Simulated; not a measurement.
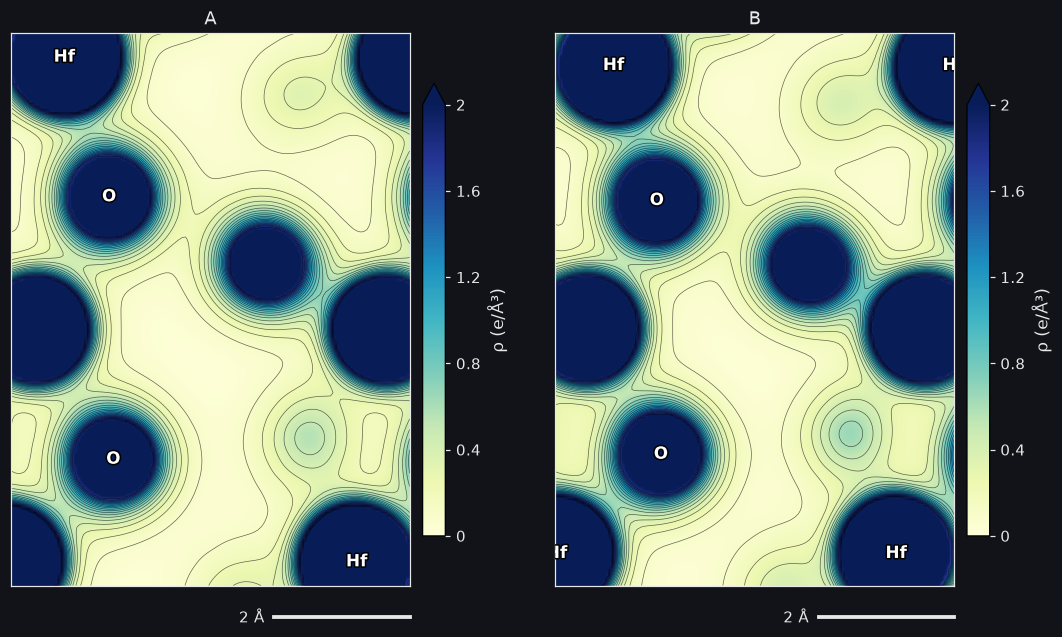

HfO2. The valence charge density (pseudo) of two cells that differ in size, on the (011) plane of each (indices in the axes of the calculation cell), at one length scale and on one colour scale; one has 10.8 and the other 12.0 Å³ an atom.

All numbers below come from Kohn-Sham DFT of a periodic cell, exchange-only PBE, built-in PAW.

The density is the valence pseudo-density of a PAW calculation; it isn't the true density close to the nuclei.

Question: Which is the denser cell? Describe the effect of the change.

Answer: Panel B is the smaller cell, by 10 % in volume. From the larger cell to the smaller, one Hf–O contact goes from 2.17 to 2.09 Å, and the density at its midpoint from 0.61 to 0.74 e/Å³; the pressure goes from 15 to 47 GPa; the Kohn–Sham gap goes from 4.2 eV to 4.5 eV.

Time and hardware: of two timed runs behind this (inputs of 12 atoms), the shorter took 18 s of wall time and the longer 20 s, on 2 threads of Intel Xeon Platinum 8259CL (Skylake/Cascade Lake). The hosts were shared, and the program was a development build.
